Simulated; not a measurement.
**From Hf to Ti**

System: Hf (Fm-3m, 1 atom in the cell).
Method of run A: DFT PBE, scalar-relativistic, plane waves, PAW, no spin polarisation.
System of run B: Ti (1 atom in the cell).

On run A: The structure was made by swapping elements on the sites of another compound; it need not be a known phase. On run B: The structure derives from an entry of the Crystallography Open Database. Text and figures count atoms from 1; the logs count them from 0 in places.

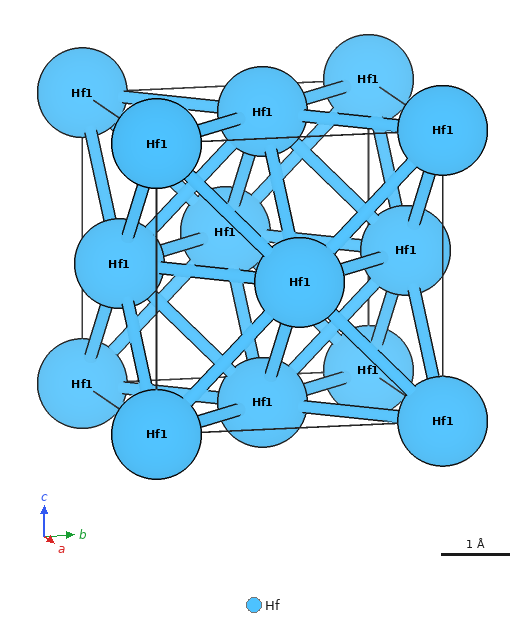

The structure (ball-and-stick view of the cell 4 times as large as that of the calculation, set on its symmetry axes, seen slightly off an axis; atoms are numbered from 1 in the order of the input). Near neighbours in the crystal (not all of them lie inside the picture): Hf has 12 Hf at 3.09 Å.

**Input, run A**
```yaml
crystal:
  lattice:
    - [0.0, 2.1883330797, 2.1883330797]
    - [2.1883330797, 0.0, 2.1883330797]
    - [2.1883330797, 2.1883330797, 0.0]
  atoms:
    - { symbol: Hf, position: [0.0, 0.0, 0.0] }
basis:
  ecutwfc: 420
kpoints:
  mp_grid: { grid: [8, 8, 8] }
hamiltonian:
  xc: pbe
scf:
  occupations: { method: gaussian, width: 0.1 }
output:
  forces: true
  stress: true
  eigenvalues: true
```

Command:
```bash
dft run input.yaml --threads 1 --pin off --max-ram 2560MiB --backend cpu --events-out ev --progress --plain --runs-dir out
```

Hardware: 1 thread of Arm Neoverse V1, 24 GiB of memory available, shared host.

**Output, shortened to warnings, some set-up lines, iterations and results (run A)**
```
Basis set: ecut = 420 eV, 411 PW (Γ), exchange–correlation on 48×48×48 points (8 copies of the dense FFT grid, shifted against one another)
Symmetry: 48 space group operations
k-points: 29 of 512
Initial density: superposition of atomic densities (neutral atoms: chi_scale 0, normalization atom), corrected by the library's trained network
[...]
SCF iter   1: F=—  HF=-15721.243655 eV  |F-HF|=—  |Δ(HF+E_count)|=         —  Δρ=2.99e-3  dr2=1.34e-3  ethr=1.77e-3  ⟨swp⟩=4.9  Hψ=2048  notcnv=0
SCF iter   2: F=—  HF=-15721.243276 eV  |F-HF|=—  |Δ(HF+E_count)|=   3.79e-4  Δρ=1.94e-3  dr2=6.35e-4  ethr=5.15e-6  ⟨swp⟩=1.8  Hψ=769  notcnv=0
SCF iter   3: F=—  HF=-15721.243207 eV  |F-HF|=—  |Δ(HF+E_count)|=   6.93e-5  Δρ=4.35e-4  dr2=3.45e-5  ethr=2.44e-6  ⟨swp⟩=3.0  Hψ=869  notcnv=0
SCF iter   4: F=—  HF=-15721.243169 eV  |F-HF|=—  |Δ(HF+E_count)|=   3.77e-5  Δρ=1.64e-4  dr2=1.24e-6  ethr=1.33e-7  ⟨swp⟩=2.0  Hψ=863  notcnv=0
SCF iter   5: F=—  HF=-15721.243170 eV  |F-HF|=—  |Δ(HF+E_count)|=   9.93e-7  Δρ=3.96e-5  dr2=1.98e-7  ethr=4.77e-9  ⟨swp⟩=2.0  Hψ=864  notcnv=0
SCF iter   6: F=-15721.243170 eV  HF=-15721.243170 eV  |F-HF|=2.15e-8  |Δ(HF+E_count)|=   4.88e-8  Δρ=1.87e-5  dr2=4.74e-8  ethr=3.85e-10  ⟨swp⟩=4.5  Hψ=1767  notcnv=0
SCF 1 converged in 6 iterations: F = -15721.243170 eV  dr2 = 4.74e-8
SCF converged after 6 iterations
Free energy (F): -15721.243170 eV
Harris-Foulkes:  -15721.243170 eV  (|F-HF|=2.15e-8)
Internal energy: -15721.234641 eV  (E = F + TS)
E sigma→0 (E₀):  -15721.238905 eV
Entropy (-TS):   -0.008529 eV (-8.529 meV/atom)
Fermi energy:    21.205419 eV
--- Per-component energies (eV) ---
  E_band       = 77.951038
  E_kinetic    = 427.075344
  E_local      = -4894.146519  (includes V_loc(G=0)·N_el)
  E_nonlocal   = -1244.078155
  E_hartree    = 2318.013723
  E_xc         = -301.091499
  E_vxc        = -267.509596  (∫ρ·V_xc dr)
  E_paw        = -6928.402688  (= ΣΔE_a)
  E_vpaw       = 1420.602674  (= ΣTr[D̂ρ^β])
  E_aug_tail   = -0.000001  (compensation charges beyond the density's cutoff)
  E_ewald      = -5098.604846
  E_smearing   = -0.008529  (= −TS)
  E_closure    = 0.000000  (closes the sum)
  Σ components = -15721.243170   (vs F -15721.243170, Δ=0.00e0)
--- Forces (eV/Å), atoms counted from 1 ---
  atom   1  Hf    -0.00000000    -0.00000000    -0.00000000
  max |Σ_I F_I| component: 4.93e-31 eV/Å
--- Stress (GPa, compression-positive) ---
        8.149846      -0.000000      -0.000000
        0.000000       8.149846       0.000000
        0.000000       0.000000       8.149846
  P = ⅓ Tr σ = 8.1498 GPa (81.498 kbar)
```

For run B the input was changed thus:
```diff
-    - [0.0, 2.1883330797, 2.1883330797]
-    - [2.1883330797, 0.0, 2.1883330797]
-    - [2.1883330797, 2.1883330797, 0.0]
+    - [0.0, 2.03, 2.03]
+    - [2.03, 0.0, 2.03]
+    - [2.03, 2.03, 0.0]
-    - { symbol: Hf, position: [0.0, 0.0, 0.0] }
+    - { symbol: Ti, position: [0.0, 0.0, 0.0] }
```

Predict how the results change.

The total energies belong to different systems, so their difference says nothing on which is more stable or more accurate. The pressure goes from 8.15 to 4.40 GPa. The volume per atom goes from 20.96 to 16.73 Å³. The number of SCF iterations is the same. The plane waves at Γ go from 411 to 331.

**Output, shortened to warnings, some set-up lines, iterations and results (run B)**
```
Basis set: ecut = 420 eV, 331 PW (Γ), exchange–correlation on 40×40×40 points (8 copies of the dense FFT grid, shifted against one another)
Symmetry: 48 space group operations
k-points: 29 of 512
Initial density: superposition of atomic densities (neutral atoms: chi_scale 0, normalization atom), corrected by the library's trained network
[...]
SCF iter   1: F=—  HF=-2499.599674 eV  |F-HF|=—  |Δ(HF+E_count)|=         —  Δρ=4.05e-3  dr2=1.37e-3  ethr=1.77e-3  ⟨swp⟩=4.2  Hψ=1512  notcnv=0
SCF iter   2: F=—  HF=-2499.599581 eV  |F-HF|=—  |Δ(HF+E_count)|=   9.24e-5  Δρ=2.02e-3  dr2=2.53e-4  ethr=1.14e-5  ⟨swp⟩=1.0  Hψ=522  notcnv=0
SCF iter   3: F=—  HF=-2499.599680 eV  |F-HF|=—  |Δ(HF+E_count)|=   9.90e-5  Δρ=7.35e-4  dr2=7.08e-5  ethr=2.11e-6  ⟨swp⟩=2.9  Hψ=465  notcnv=0
SCF iter   4: F=—  HF=-2499.599661 eV  |F-HF|=—  |Δ(HF+E_count)|=   1.87e-5  Δρ=6.43e-5  dr2=2.67e-7  ethr=5.90e-7  ⟨swp⟩=2.9  Hψ=459  notcnv=0
SCF iter   5: F=-2499.599662 eV  HF=-2499.599662 eV  |F-HF|=2.95e-9  |Δ(HF+E_count)|=   1.85e-7  Δρ=5.78e-6  dr2=5.21e-9  ethr=2.22e-9  ⟨swp⟩=2.0  Hψ=342  notcnv=0
SCF iter   6: F=-2499.599662 eV  HF=-2499.599662 eV  |F-HF|=1.68e-11  |Δ(HF+E_count)|=  7.24e-10  Δρ=9.96e-7  dr2=9.94e-11  ethr=4.34e-11  ⟨swp⟩=2.2  Hψ=904  notcnv=0
SCF 1 converged in 6 iterations: F = -2499.599662 eV  dr2 = 9.94e-11
SCF converged after 6 iterations
Free energy (F): -2499.599662 eV
Harris-Foulkes:  -2499.599662 eV  (|F-HF|=1.68e-11)
Internal energy: -2499.592758 eV  (E = F + TS)
E sigma→0 (E₀):  -2499.596210 eV
Entropy (-TS):   -0.006904 eV (-6.904 meV/atom)
Fermi energy:    13.890033 eV
--- Per-component energies (eV) ---
  E_band       = -149.622088
  E_kinetic    = 273.484000
  E_local      = -792.101587  (includes V_loc(G=0)·N_el)
  E_nonlocal   = 8.206591
  E_hartree    = 327.158689
  E_xc         = -97.766523
  E_vxc        = -122.346009  (∫ρ·V_xc dr)
  E_paw        = -1047.769115  (= ΣΔE_a)
  E_vpaw       = -171.182816  (= ΣTr[D̂ρ^β])
  E_aug_tail   = 0.000105  (compensation charges beyond the density's cutoff)
  E_ewald      = -1170.804918
  E_smearing   = -0.006904  (= −TS)
  E_closure    = 0.000000  (closes the sum)
  Σ components = -2499.599662   (vs F -2499.599662, Δ=0.00e0)
--- Forces (eV/Å), atoms counted from 1 ---
  atom   1  Ti    -0.00000000     0.00000000     0.00000000
  max |Σ_I F_I| component: 4.72e-32 eV/Å
--- Stress (GPa, compression-positive) ---
        4.395863      -0.000000      -0.000000
        0.000000       4.395863       0.000000
        0.000000       0.000000       4.395863
  P = ⅓ Tr σ = 4.3959 GPa (43.959 kbar)
```

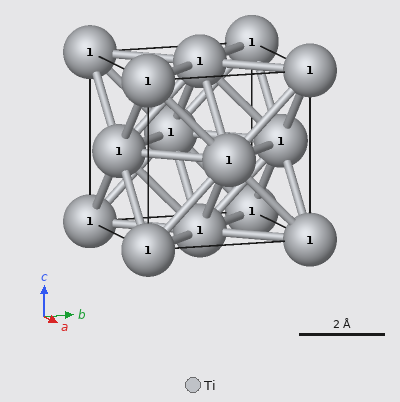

The input structure of run B (ball-and-stick view of the cell 4 times as large as that of the calculation, set on its symmetry axes, seen slightly off an axis; atoms are numbered from 1 in the order of the input).

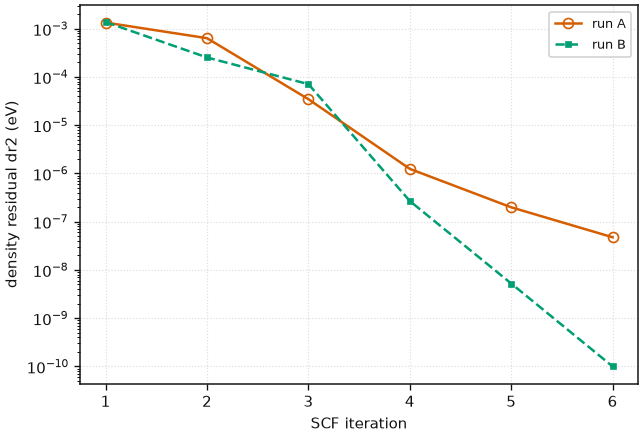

Convergence of the two runs: density residual dr2 against the SCF iteration. Run A takes 6 iterations in all, and run B takes 6.

**The two runs side by side**

| quantity | run A | run B |
| --- | --- | --- |
| outcome | converged | converged |
| free energy per atom (eV) | −15721.2432 | −2499.5997 |
| energy per atom, smearing taken to zero (eV) | −15721.2389 | −2499.5962 |
| gap on the mesh (eV) | 0.00 | 0.00 |
| pressure (GPa) | 8.15 | 4.40 |
| volume per atom (Å³) | 20.96 | 16.73 |
| largest force (eV/Å) | 0.000 | 0.000 |
| SCF iterations | 6 | 6 |
| irreducible k-points | 29 | 29 |
| plane waves at Γ | 411 | 331 |
| wall time (shared host) | 0.85 s | 0.52 s |

For run A: Spin–orbit coupling is left out, which matters for Hf. The cell is under a pressure of 8.1 GPa at this level, so it is not at its volume of zero pressure.
